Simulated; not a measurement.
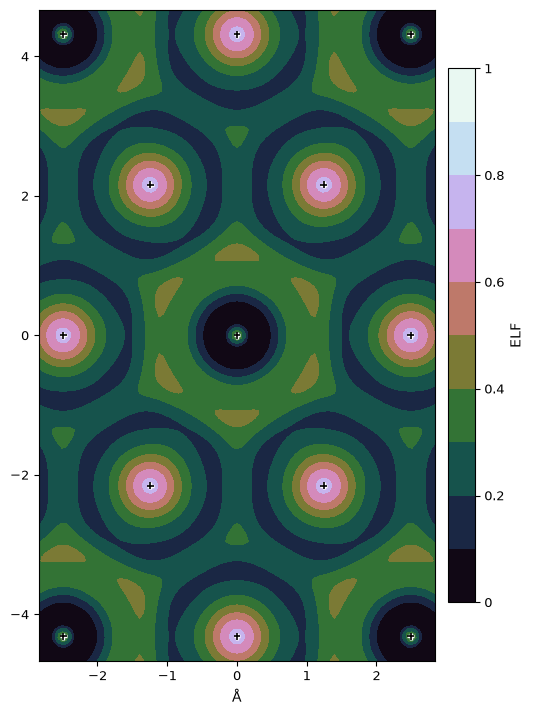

The ELF on a plane through atoms (crosses mark nuclei in the plane).

Level of theory: DFT PBEsol, scalar-relativistic, plane waves, PAW.

Candidates:
A. SnO, a = 3.81 Å, b = 3.81 Å, c = 9.50 Å, α = 90.00°, β = 90.00°, γ = 90.00°. Space group P4/nmm; a cell that goes back to a database of computed crystals (as listed there, or changed since), not necessarily the ambient phase.
B. Ni3Ge, a = 3.52 Å, b = 3.52 Å, c = 3.52 Å, α = 90.00°, β = 90.00°, γ = 90.00°. Space group Pm-3m; a cell that goes back to a database of computed crystals (as listed there, or changed since), not necessarily the ambient phase; computed without spin polarisation.

Which candidate gave the map?

Answer. Candidate B: Ni3Ge on the (111) plane of the conventional cell, which holds Ni and Ge. Ni–Ni (2.49 Å): the ELF is about 0.25 at the midpoint: no localised pair shows between them. Ni–Ge (2.49 Å): the ELF is about 0.35 at the midpoint.

Run times: of two timed runs behind this (PBEsol cell relaxation; inputs of 4 to 8 atoms), the shorter needed 59 s of wall time and the longer 81 s, on 1 to 2 threads of Arm Neoverse N1 or Intel Xeon at 2.5 GHz (Skylake/Cascade Lake). The hosts were shared, and the program was a development build.
